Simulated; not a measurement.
**MoN2: 8 runs along one coordinate**

System: MoN2 (6 atoms in the cell).
Method: DFT PBEsol, scalar-relativistic, plane waves, PAW, no spin polarisation.

The 8 runs differ only in the geometry, by a strain of the cell at fixed fractional positions. Against run 5, the strain is εxy = η. The structure derives from a Materials Project entry.

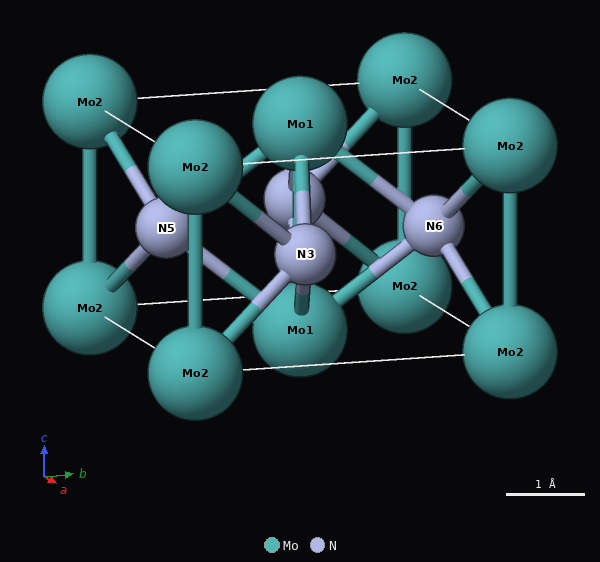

Figure 1. The structure of run 5 (ball-and-stick view of the cell of the calculation, seen slightly off an axis; atoms are numbered from 1 in the order of the input). An atom can appear more than once, as a periodic image.

## Input of run 5
```yaml
crystal:
  lattice:
    - [4.2866467491, 0.0160749253, 0.0]
    - [0.0160749253, 4.2866467491, 0.0]
    - [0.0, 0.0, 2.7284347069]
  atoms:
    - { symbol: Mo, position: [0.5, 0.5, 0.0] }
    - { symbol: Mo, position: [0.0, 0.0, 0.0] }
    - { symbol: "N", position: [0.8872955619, 0.3872955619, 0.5] }
    - { symbol: "N", position: [0.1127044381, 0.6127044381, 0.5] }
    - { symbol: "N", position: [0.3872955619, 0.1127044381, 0.5] }
    - { symbol: "N", position: [0.6127044381, 0.8872955619, 0.5] }
basis:
  ecutwfc: 420
kpoints:
  mp_grid: { grid: [12, 12, 18] }
hamiltonian:
  xc: pbesol
scf:
  occupations: { method: gaussian, width: 0.15 }
output:
  forces: true
  stress: true
  eigenvalues: true
```

Command:
```bash
dft run input.yaml --threads 1 --pin off --max-ram 2560MiB --backend cpu --events-out ev --progress --plain --runs-dir out
```

Lattice vectors (Å) and fractional positions of run 5:
```
   4.286647    0.016075    0.000000
   0.016075    4.286647    0.000000
   0.000000    0.000000    2.728435
Mo  0.500000  0.500000  0.000000
Mo  0.000000  0.000000  0.000000
N   0.887296  0.387296  0.500000
N   0.112704  0.612704  0.500000
N   0.387296  0.112704  0.500000
N   0.612704  0.887296  0.500000
```

Run 7 differs from it as follows:
```diff
-    - [4.2866467491, 0.0160749253, 0.0]
-    - [0.0160749253, 4.2866467491, 0.0]
+    - [4.2866467491, 0.0321498506, 0.0]
+    - [0.0321498506, 4.2866467491, 0.0]
```

## Results, with one run withheld

| run | strain parameter η (%) | free energy per atom, from the lowest run given (meV) | pressure (GPa) |
| --- | --- | --- | --- |
| 1 | −1.3750 | 3.13 | 0.27 |
| 2 | −0.8750 | 0.74 | 0.14 |
| 3 | −0.2500 | 0.00 | 0.11 |
| 4 | −0.1250 | 0.15 | 0.11 |
| 5 | 0.0000 | 0.39 | 0.13 |
| 6 | 0.2500 | 1.19 | 0.17 |
| 7 | 0.3750 | ? | ? |
| 8 | 0.5000 | 2.38 | 0.23 |

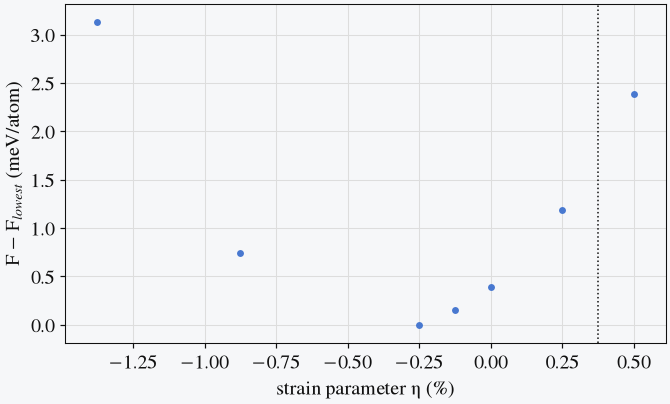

Figure 2. Free energy per atom of the runs given; the dotted line marks run 7.

What should run 7 give?

A cubic polynomial in the coordinate, fitted to the 7 runs given, misses them by at most 0.01 meV per atom. With x = η + 0.2679, it reads F = −0.01569 + 0.68411 x + 3.1764 x² − 0.0069772 x³ (meV per atom). At run 7 it gives 1.74 meV per atom, and the run itself gives 1.73. The fit has its minimum at η = −0.3755 %.

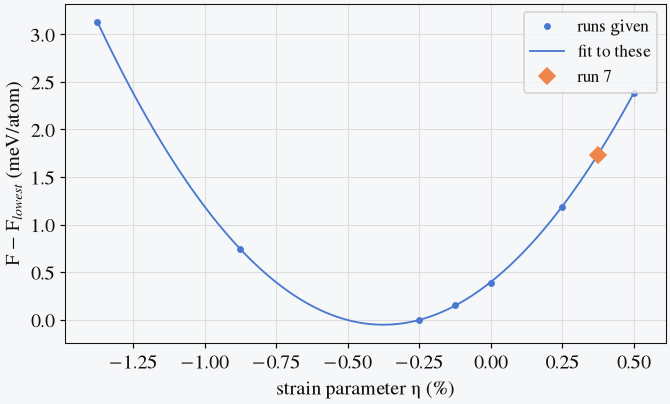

Figure 3. The fit and the withheld run.

## Output, shortened to warnings, some set-up lines, iterations and results (run 7)
```
Basis set: ecut = 420 eV, 981 PW (Γ), exchange–correlation on 60×60×40 points (8 copies of the dense FFT grid, shifted against one another)
Symmetry: 8 space group operations
k-points: 430 of 2592
Initial density: superposition of atomic densities (neutral atoms: chi_scale 0, normalization atom), corrected by the library's trained network
[...]
SCF iter   1: F=—  HF=-11309.670158 eV  |F-HF|=—  |Δ(HF+E_count)|=         —  Δρ=1.32e-2  dr2=5.80e-2  ethr=1.77e-3  ⟨swp⟩=5.1  Hψ=54097  notcnv=0
SCF iter   2: F=—  HF=-11309.660077 eV  |F-HF|=—  |Δ(HF+E_count)|=   1.01e-2  Δρ=7.25e-3  dr2=1.59e-2  ethr=1.21e-4  ⟨swp⟩=1.0  Hψ=16415  notcnv=0
SCF iter   3: F=—  HF=-11309.656329 eV  |F-HF|=—  |Δ(HF+E_count)|=   3.75e-3  Δρ=8.56e-4  dr2=2.08e-4  ethr=3.30e-5  ⟨swp⟩=2.9  Hψ=22441  notcnv=0
SCF iter   4: F=—  HF=-11309.656303 eV  |F-HF|=—  |Δ(HF+E_count)|=   2.65e-5  Δρ=1.51e-4  dr2=1.30e-5  ethr=4.34e-7  ⟨swp⟩=1.8  Hψ=17986  notcnv=0
SCF iter   5: F=—  HF=-11309.656303 eV  |F-HF|=—  |Δ(HF+E_count)|=   2.31e-7  Δρ=3.50e-5  dr2=6.10e-7  ethr=2.71e-8  ⟨swp⟩=2.5  Hψ=19448  notcnv=0
SCF iter   6: F=-11309.656303 eV  HF=-11309.656303 eV  |F-HF|=2.41e-8  |Δ(HF+E_count)|=   6.90e-8  Δρ=8.32e-6  dr2=4.86e-8  ethr=2.08e-10  ⟨swp⟩=7.9  Hψ=52630  notcnv=0
SCF 1 converged in 6 iterations: F = -11309.656303 eV  dr2 = 4.86e-8
SCF converged after 6 iterations
Free energy (F): -11309.656303 eV
Harris-Foulkes:  -11309.656303 eV  (|F-HF|=2.41e-8)
Internal energy: -11309.636807 eV  (E = F + TS)
E sigma→0 (E₀):  -11309.646555 eV
Entropy (-TS):   -0.019495 eV (-3.249 meV/atom)
Fermi energy:    19.712344 eV
--- Per-component energies (eV) ---
  E_band       = 12.387394
  E_kinetic    = 1412.167207
  E_local      = -1953.264009  (includes V_loc(G=0)·N_el)
  E_nonlocal   = 470.764848
  E_hartree    = 605.838739
  E_xc         = -605.066120
  E_vxc        = -764.046190  (∫ρ·V_xc dr)
  E_paw        = -6776.084534  (= ΣΔE_a)
  E_vpaw       = -364.910137  (= ΣTr[D̂ρ^β])
  E_aug_tail   = 0.000361  (compensation charges beyond the density's cutoff)
  E_ewald      = -4464.524292
  E_core_change = 0.530994  (= ΣΔE_core)
  E_smearing   = -0.019495  (= −TS)
  E_closure    = -0.000000  (closes the sum)
  Σ components = -11309.656303   (vs F -11309.656303, Δ=0.00e0)
--- Forces (eV/Å), atoms counted from 1 ---
  atom   1  Mo     0.00000000     0.00000000     0.00000000
  atom   2  Mo     0.00000000     0.00000000     0.00000000
  atom   3  N      0.09339367     0.09339367     0.00000000
  atom   4  N     -0.09339367    -0.09339367     0.00000000
  atom   5  N     -0.12912292     0.12912292     0.00000000
  atom   6  N      0.12912292    -0.12912292     0.00000000
  max |Σ_I F_I| component: 2.78e-17 eV/Å
--- Stress (GPa, compression-positive) ---
        0.660461      -4.571786       0.000000
       -4.571786       0.660461       0.000000
        0.000000       0.000000      -0.733407
  P = ⅓ Tr σ = 0.1958 GPa (1.958 kbar)
```

Timing: 8 timed runs behind this (PBEsol single point; inputs of 6 atoms) took 32 to 33 s of wall time each (median 32 s), on one thread of Arm Neoverse V1. The hosts were shared, and the program was a development build.
